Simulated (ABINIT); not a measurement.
## Run report: TiB₂, geometry relaxation (part 3 of 3)

TiB₂ (3 atoms in the cell); Kohn-Sham DFT of a periodic cell, LDA, PseudoDojo NC SR LDA v0.4.1 standard, no spin polarisation (ABINIT 10.8.3); cutoff 1142.88 eV, 8×8×6 k-mesh, fermi-dirac of 0.05 eV. The structure derives from an entry of the Crystallography Open Database.

Geometry of the input (Å; fractional positions):
```
3.0292  0.0000  0.0000
-1.5146  2.6234  0.0000
0.0000  0.0000  3.2284
Ti 0.0000  0.0000  0.0000
B  0.6667  0.3333  0.5000
B  0.3333  0.6667  0.5000
```

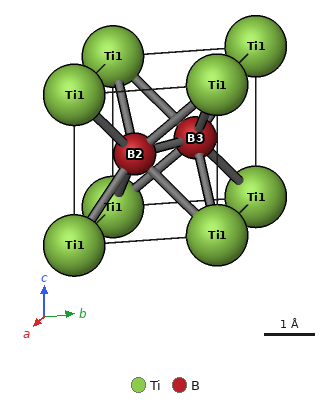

**Figure 1.** The geometry at step 3 of the log (ball-and-stick view of the cell of the calculation, seen slightly off an axis; atoms are numbered from 1 in the order of the input).

What the program printed, continued
```
 At SCF step    9       vres2   =  7.34E-15 < tolvrs=  1.00E-12 =>converged.

 Cartesian components of stress tensor (hartree/bohr^3)
  sigma(1 1)= -4.57946107E-07  sigma(3 2)=  0.00000000E+00
  sigma(2 2)= -4.57945610E-07  sigma(3 1)=  0.00000000E+00
  sigma(3 3)= -4.26118382E-07  sigma(2 1)=  1.40624692E-13

--- !ResultsGS
iteration_state: {dtset: 1, itime: 5, icycle: 1, }
comment   : Summary of ground state results
lattice_vectors:
- [  5.6577300,   0.0000000,   0.0000000, ]
- [ -2.8288650,   4.8997379,   0.0000000, ]
- [  0.0000000,   0.0000000,   5.9720772, ]
lattice_lengths: [   5.65773,    5.65773,    5.97208, ]
lattice_angles: [ 90.000,  90.000, 120.000, ] # degrees, (23, 13, 12)
lattice_volume:   1.6555430E+02
convergence: {deltae:  1.279E-12, res2:  7.342E-15, residm:  9.390E-05, diffor: null, }
etotal    :  -6.53888839E+01
entropy   :   0.00000000E+00
fermie    :   4.48213991E-01
cartesian_stress_tensor: # hartree/bohr^3
- [ -4.57946107E-07,   1.40624692E-13,   0.00000000E+00, ]
- [  1.40624692E-13,  -4.57945610E-07,   0.00000000E+00, ]
- [  0.00000000E+00,   0.00000000E+00,  -4.26118382E-07, ]
pressure_GPa:   1.3161E-02
xred      :
- [  1.0693E-29,   2.2357E-30,   0.0000E+00, Ti]
- [  6.6667E-01,   3.3333E-01,   5.0000E-01,  B]
- [  3.3333E-01,   6.6667E-01,   5.0000E-01,  B]
cartesian_forces: # hartree/bohr
- [ -7.93205409E-30,  -4.57957356E-30,  -0.00000000E+00, ]
- [  1.58641082E-29,   9.15914713E-30,  -0.00000000E+00, ]
- [ -7.93205409E-30,  -4.57957356E-30,  -0.00000000E+00, ]
force_length_stats: {min:   9.15914713E-30, max:   1.83182943E-29, mean:   1.22121962E-29, }
...

 Integrated electronic density in atomic spheres:
 ------------------------------------------------
 Atom  Sphere_radius  Integrated_density
    1        2.00000          9.64029456
    2        2.00000          2.88975408
    3        2.00000          2.88975408

---OUTPUT-----------------------------------------------------------------------

 Cartesian coordinates (xcart) [bohr]
  5.41747140866842E-29  1.09541283368229E-29  0.00000000000000E+00
  2.82886500058006E+00  1.63324596956638E+00  2.98603857974538E+00
 -3.29451587812354E-11  3.26649193913275E+00  2.98603857974538E+00
 Reduced coordinates (xred)
  1.06931725299992E-29  2.23565597608286E-30  0.00000000000000E+00
  6.66666666666667E-01  3.33333333333333E-01  5.00000000000000E-01
  3.33333333333333E-01  6.66666666666667E-01  5.00000000000000E-01
 Cartesian forces (fcart) [Ha/bohr]; max,rms= 1.58641E-29 7.47841E-30 (free atoms)
 -7.93205408820200E-30 -4.57957356321180E-30 -0.00000000000000E+00
  1.58641081764040E-29  9.15914712642361E-30 -0.00000000000000E+00
 -7.93205408820200E-30 -4.57957356321180E-30 -0.00000000000000E+00
 Gradient of E wrt nuclear positions in reduced coordinates (gred)
  4.48774203859065E-29 -1.12048726546093E-46  0.00000000000000E+00
 -8.97548407718129E-29 -1.33092647665819E-44 -0.00000000000000E+00
  4.48774203859065E-29 -1.12048726546093E-46  0.00000000000000E+00
 Scale of Primitive Cell (acell) [bohr]
  5.65773000119306E+00  5.65773000114206E+00  5.97207715949076E+00
 Real space primitive translations (rprimd) [bohr]
  5.65773000119306E+00  0.00000000000000E+00  0.00000000000000E+00
 -2.82886500064595E+00  4.89973790869913E+00  0.00000000000000E+00
  0.00000000000000E+00  0.00000000000000E+00  5.97207715949076E+00
 Unitary Cell Volume (ucvol) [Bohr^3]=  1.65554304916244E+02
 Angles (23,13,12)= [degrees]
  9.00000000000000E+01  9.00000000000000E+01  1.20000000000876E+02
 Lengths [Bohr]
  5.65773000119306E+00  5.65773000114206E+00  5.97207715949076E+00
 Stress tensor in cartesian coordinates (strten) [Ha/bohr^3]
 -4.57946107274704E-07  1.40624692092226E-13  0.00000000000000E+00
  1.40624692092226E-13 -4.57945609742133E-07  0.00000000000000E+00
  0.00000000000000E+00  0.00000000000000E+00 -4.26118381814319E-07
 Total energy (etotal) [Ha]= -6.53888839360841E+01

 Difference of energy with previous step (new-old):
           Absolute (Ha)=-2.99560E-06
           Relative     =-4.58121E-08

--- Iteration: ( 6/50) Internal Cycle: (1/1)
--------------------------------------------------------------------------------

---SELF-CONSISTENT-FIELD CONVERGENCE--------------------------------------------

--- !BeginCycle
iteration_state: {dtset: 1, itime: 6, icycle: 1, }
solver: {iscf: 7, nstep: 80, nline: 4, wfoptalg: 0, }
tolerances: {tolvrs: 1.00E-12, }
...

     iter   Etot(hartree)      deltaE(h)  residm     vres2
 ETOT  1  -65.388883851270    -6.539E+01 9.255E-05 6.908E-04
 ETOT  2  -65.388883753129     9.814E-08 8.904E-05 1.472E-03
 ETOT  3  -65.388883937730    -1.846E-07 6.911E-05 7.926E-08
 ETOT  4  -65.388883937841    -1.111E-10 8.637E-05 3.346E-09
 ETOT  5  -65.388883937843    -2.146E-12 6.693E-05 1.375E-09
 ETOT  6  -65.388883937843     4.974E-13 8.268E-05 3.190E-11
 ETOT  7  -65.388883937842     1.165E-12 6.426E-05 9.995E-12
 ETOT  8  -65.388883937842    -7.674E-13 7.861E-05 2.901E-13

 At SCF step    8       vres2   =  2.90E-13 < tolvrs=  1.00E-12 =>converged.

 Cartesian components of stress tensor (hartree/bohr^3)
  sigma(1 1)= -1.58611296E-08  sigma(3 2)=  0.00000000E+00
  sigma(2 2)= -1.58606321E-08  sigma(3 1)=  0.00000000E+00
  sigma(3 3)= -2.40785403E-08  sigma(2 1)=  1.40618167E-13

--- !ResultsGS
iteration_state: {dtset: 1, itime: 6, icycle: 1, }
comment   : Summary of ground state results
lattice_vectors:
- [  5.6578103,   0.0000000,   0.0000000, ]
- [ -2.8289052,   4.8998075,   0.0000000, ]
- [  0.0000000,   0.0000000,   5.9721778, ]
lattice_lengths: [   5.65781,    5.65781,    5.97218, ]
lattice_angles: [ 90.000,  90.000, 120.000, ] # degrees, (23, 13, 12)
lattice_volume:   1.6556179E+02
convergence: {deltae: -7.674E-13, res2:  2.901E-13, residm:  7.861E-05, diffor: null, }
etotal    :  -6.53888839E+01
entropy   :   0.00000000E+00
fermie    :   4.48191957E-01
cartesian_stress_tensor: # hartree/bohr^3
- [ -1.58611296E-08,   1.40618167E-13,   0.00000000E+00, ]
- [  1.40618167E-13,  -1.58606321E-08,   0.00000000E+00, ]
- [  0.00000000E+00,   0.00000000E+00,  -2.40785403E-08, ]
pressure_GPa:   5.4723E-04
xred      :
- [  8.8514E-30,   1.3154E-30,   0.0000E+00, Ti]
- [  6.6667E-01,   3.3333E-01,   5.0000E-01,  B]
- [  3.3333E-01,   6.6667E-01,   5.0000E-01,  B]
cartesian_forces: # hartree/bohr
- [  1.58638830E-29,   2.74770514E-29,  -0.00000000E+00, ]
- [ -5.55235906E-29,  -9.61696799E-29,  -0.00000000E+00, ]
- [  3.96597076E-29,   6.86926285E-29,  -0.00000000E+00, ]
force_length_stats: {min:   3.17277660E-29, max:   1.11047181E-28, mean:   7.40314541E-29, }
...

 Integrated electronic density in atomic spheres:
 ------------------------------------------------
 Atom  Sphere_radius  Integrated_density
    1        2.00000          9.64032945
    2        2.00000          2.88976340
    3        2.00000          2.88976340

---OUTPUT-----------------------------------------------------------------------

 Cartesian coordinates (xcart) [bohr]
  4.63585543199613E-29  6.44496363029420E-30  0.00000000000000E+00
  2.82890515033160E+00  1.63326915003624E+00  2.98608887918156E+00
 -3.29458249165360E-11  3.26653830007248E+00  2.98608887918156E+00
 Reduced coordinates (xred)
  8.85140242344259E-30  1.31535038793233E-30  0.00000000000000E+00
  6.66666666666667E-01  3.33333333333333E-01  5.00000000000000E-01
  3.33333333333333E-01  6.66666666666667E-01  5.00000000000000E-01
 Cartesian forces (fcart) [Ha/bohr]; max,rms= 9.61697E-29 4.67020E-29 (free atoms)
  1.58638830221595E-29  2.74770514003598E-29 -0.00000000000000E+00
 -5.55235905775583E-29 -9.61696799012595E-29 -0.00000000000000E+00
  3.96597075553988E-29  6.86926285008996E-29 -0.00000000000000E+00
 Gradient of E wrt nuclear positions in reduced coordinates (gred)
 -8.97548407718129E-29 -8.97548407718129E-29 -0.00000000000000E+00
  3.14141942701345E-28  3.14141942701345E-28  0.00000000000000E+00
 -2.24387101929532E-28 -2.24387101929532E-28 -0.00000000000000E+00
 Scale of Primitive Cell (acell) [bohr]
  5.65781030069615E+00  5.65781030064515E+00  5.97217775836312E+00
 Real space primitive translations (rprimd) [bohr]
  5.65781030069615E+00  0.00000000000000E+00  0.00000000000000E+00
 -2.82890515039749E+00  4.89980745010872E+00  0.00000000000000E+00
  0.00000000000000E+00  0.00000000000000E+00  5.97217775836312E+00
 Unitary Cell Volume (ucvol) [Bohr^3]=  1.65561793155691E+02
 Angles (23,13,12)= [degrees]
  9.00000000000000E+01  9.00000000000000E+01  1.20000000000876E+02
 Lengths [Bohr]
  5.65781030069615E+00  5.65781030064515E+00  5.97217775836312E+00
 Stress tensor in cartesian coordinates (strten) [Ha/bohr^3]
 -1.58611296301875E-08  1.40618166697448E-13  0.00000000000000E+00
  1.40618166697448E-13 -1.58606321219029E-08  0.00000000000000E+00
  0.00000000000000E+00  0.00000000000000E+00 -2.40785402640803E-08
 Total energy (etotal) [Ha]= -6.53888839378424E+01

 Difference of energy with previous step (new-old):
           Absolute (Ha)=-1.75831E-09
           Relative     =-2.68900E-11

 At Broyd/MD step   6, gradients are converged :
  max grad (force/stress) = 2.4079E-06 < tolmxf= 2.0000E-05 ha/bohr (free atoms)

================================================================================

 ----iterations are completed or convergence reached----

 Mean square residual over all n,k,spin=   15.582E-08; max=  78.612E-06
 reduced coordinates (array xred) for    3 atoms
       0.000000000000      0.000000000000      0.000000000000
       0.666666666667      0.333333333333      0.500000000000
       0.333333333333      0.666666666667      0.500000000000
 rms dE/dt=  2.0070E-28; max dE/dt=  4.0390E-28; dE/dt below (all hartree)
    1       0.000000000000      0.000000000000      0.000000000000
    2       0.000000000000      0.000000000000      0.000000000000
    3      -0.000000000000     -0.000000000000      0.000000000000

 cartesian coordinates (angstrom) at end:
    1      0.00000000000000     0.00000000000000     0.00000000000000
    2      1.49699213634603     0.86428881288375     1.58017018352176
    3     -0.00000000001743     1.72857762576749     1.58017018352176

 cartesian forces (hartree/bohr) at end:
    1      0.00000000000000     0.00000000000000    -0.00000000000000
    2     -0.00000000000000    -0.00000000000000    -0.00000000000000
    3      0.00000000000000     0.00000000000000    -0.00000000000000
 frms,max,avg= 4.6702007E-29 9.6169680E-29   0.000E+00  0.000E+00  0.000E+00 h/b

 cartesian forces (eV/Angstrom) at end:
    1      0.00000000000000     0.00000000000000    -0.00000000000000
    2     -0.00000000000000    -0.00000000000000    -0.00000000000000
    3      0.00000000000000     0.00000000000000    -0.00000000000000
 frms,max,avg= 2.4015138E-27 4.9452438E-27   0.000E+00  0.000E+00  0.000E+00 e/A
 length scales=  5.657810300696  5.657810300645  5.972177758363 bohr
              =  2.993984272709  2.993984272683  3.160340367044 angstroms
 Fermi (or HOMO) energy (hartree) =   0.44819   Average Vxc (hartree)=  -0.48764
 Eigenvalues (hartree) for nkpt=  40  k points:
 kpt#   1, nband= 13, wtk=  0.00260, kpt=  0.0000  0.0000  0.0000 (reduced coord)
  -1.62067   -0.76361   -0.75131   -0.75131   -0.05257    0.34412    0.34412    0.36462
   0.36560    0.51996    0.51996    0.58947    0.58947
      occupation numbers for kpt#   1
   2.00000    2.00000    2.00000    2.00000    2.00000    2.00000    2.00000    2.00000
   2.00000    0.00000    0.00000    0.00000    0.00000
 prteigrs : prtvol=0 or 1, do not print more k-points.

--- !EnergyTerms
iteration_state     : {dtset: 1, itime: 6, icycle: 1, }
comment             : Components of total free energy in Hartree
kinetic             :  2.78344812547453E+01
hartree             :  1.18333408674373E+01
xc                  : -1.12537474499702E+01
Ewald energy        : -5.20790243438322E+01
psp_core            :  2.30825159831102E+00
local_psp           : -4.44221666420945E+01
non_local_psp       :  3.90019258433884E-01
internal            : -6.53888454569693E+01
'-kT*entropy'       : -3.84808730844582E-05
total_energy        : -6.53888839378424E+01
total_energy_eV     : -1.77932217702625E+03
band_energy         : -5.34051727351874E+00
...

 Cartesian components of stress tensor (hartree/bohr^3)
  sigma(1 1)= -1.58611296E-08  sigma(3 2)=  0.00000000E+00
  sigma(2 2)= -1.58606321E-08  sigma(3 1)=  0.00000000E+00
  sigma(3 3)= -2.40785403E-08  sigma(2 1)=  1.40618167E-13

-Cartesian components of stress tensor (GPa)         [Pressure=  5.4723E-04 GPa]
- sigma(1 1)= -4.66650545E-04  sigma(3 2)=  0.00000000E+00
- sigma(2 2)= -4.66635908E-04  sigma(3 1)=  0.00000000E+00
- sigma(3 3)= -7.08415113E-04  sigma(2 1)=  4.13712930E-09

== END DATASET(S) ==============================================================
================================================================================

 -outvars: echo values of variables after computation  --------
            acell      5.6578103007E+00  5.6578103006E+00  5.9721777584E+00 Bohr
           etotal     -6.5388883938E+01
            fcart      1.5863883022E-29  2.7477051400E-29 -0.0000000000E+00
                      -5.5523590578E-29 -9.6169679901E-29 -0.0000000000E+00
                       3.9659707555E-29  6.8692628501E-29 -0.0000000000E+00
            rprim      1.0000000000E+00  0.0000000000E+00  0.0000000000E+00
                      -5.0000000001E-01  8.6602540378E-01  0.0000000000E+00
                       0.0000000000E+00  0.0000000000E+00  1.0000000000E+00
           strten     -1.5861129630E-08 -1.5860632122E-08 -2.4078540264E-08
                       0.0000000000E+00  0.0000000000E+00  1.4061816670E-13
           xangst      2.4531890460E-29  3.4105278759E-30  0.0000000000E+00
                       1.4969921363E+00  8.6428881288E-01  1.5801701835E+00
                      -1.7434179728E-11  1.7285776258E+00  1.5801701835E+00
             xred      8.8514024234E-30  1.3153503879E-30  0.0000000000E+00
                       6.6666666667E-01  3.3333333333E-01  5.0000000000E-01
                       3.3333333333E-01  6.6666666667E-01  5.0000000000E-01
 Calculation completed.
```

Trajectory as extended XYZ (Å, eV, eV/Å), 6 frames, from step=0 to step=5
```
3
Lattice="3.0292 0.0000 0.0000 -1.5146 2.6234 0.0000 0.0000 0.0000 3.2284" Properties=species:S:1:pos:R:3:forces:R:3 step=0 energy=-1779.28062
Ti    0.0000    0.0000    0.0000    0.0000   0.0000   0.0000
B     1.5146    0.8745    1.6142    0.0000   0.0000   0.0000
B     0.0000    1.7489    1.6142    0.0000   0.0000   0.0000
3
Lattice="2.9965 0.0000 0.0000 -1.4982 2.5950 0.0000 0.0000 0.0000 3.1877" Properties=species:S:1:pos:R:3:forces:R:3 step=1 energy=-1779.31895
Ti    0.0000    0.0000    0.0000    0.0000   0.0000   0.0000
B     1.4982    0.8650    1.5938    0.0000   0.0000   0.0000
B     0.0000    1.7300    1.5938    0.0000   0.0000   0.0000
3
Lattice="2.9899 0.0000 0.0000 -1.4949 2.5893 0.0000 0.0000 0.0000 3.1683" Properties=species:S:1:pos:R:3:forces:R:3 step=2 energy=-1779.32182
Ti    0.0000    0.0000    0.0000    0.0000   0.0000   0.0000
B     1.4949    0.8631    1.5841    0.0000   0.0000   0.0000
B     0.0000    1.7262    1.5841    0.0000   0.0000   0.0000
3
Lattice="2.9917 0.0000 0.0000 -1.4959 2.5909 0.0000 0.0000 0.0000 3.1634" Properties=species:S:1:pos:R:3:forces:R:3 step=3 energy=-1779.32209
Ti    0.0000    0.0000    0.0000    0.0000   0.0000   0.0000
B     1.4959    0.8636    1.5817    0.0000   0.0000   0.0000
B     0.0000    1.7273    1.5817    0.0000   0.0000   0.0000
3
Lattice="2.9939 0.0000 0.0000 -1.4970 2.5928 0.0000 0.0000 0.0000 3.1603" Properties=species:S:1:pos:R:3:forces:R:3 step=4 energy=-1779.32218
Ti    0.0000    0.0000    0.0000    0.0000   0.0000   0.0000
B     1.4970    0.8643    1.5801    0.0000   0.0000   0.0000
B     0.0000    1.7286    1.5801    0.0000   0.0000   0.0000
3
Lattice="2.9940 0.0000 0.0000 -1.4970 2.5929 0.0000 0.0000 0.0000 3.1603" Properties=species:S:1:pos:R:3:forces:R:3 step=5 energy=-1779.32218
Ti    0.0000    0.0000    0.0000    0.0000   0.0000   0.0000
B     1.4970    0.8643    1.5802    0.0000   0.0000   0.0000
B     0.0000    1.7286    1.5802    0.0000   0.0000   0.0000
```

Summary

```json
{"quantity": "outcome", "value": "converged"}
{"quantity": "space group (tolerance 0.01 Å)", "value": "P6/mmm (191)"}
{"quantity": "electrons treated", "value": "18"}
{"quantity": "free energy", "value": "−1779.3222 eV"}
{"quantity": "Fermi energy", "value": "12.196 eV"}
{"quantity": "gap on the k-point mesh", "value": "none (metallic)"}
{"quantity": "pressure", "value": "0.00 GPa"}
{"quantity": "final volume", "value": "24.53 Å³"}
{"quantity": "largest force (length of the vector) at the end", "value": "under 0.001 eV/Å"}
{"quantity": "final cell", "value": "a = 2.994 Å, b = 2.994 Å, c = 3.160 Å, α = 90.00°, β = 90.00°, γ = 120.00°"}
{"quantity": "hardware", "value": "4 threads of Arm Neoverse V1, 24 GiB of memory available, shared host"}
{"quantity": "wall time", "value": "71 s (CPU time 4.7 min)"}
{"quantity": "peak memory", "value": "0.28 GiB"}
```
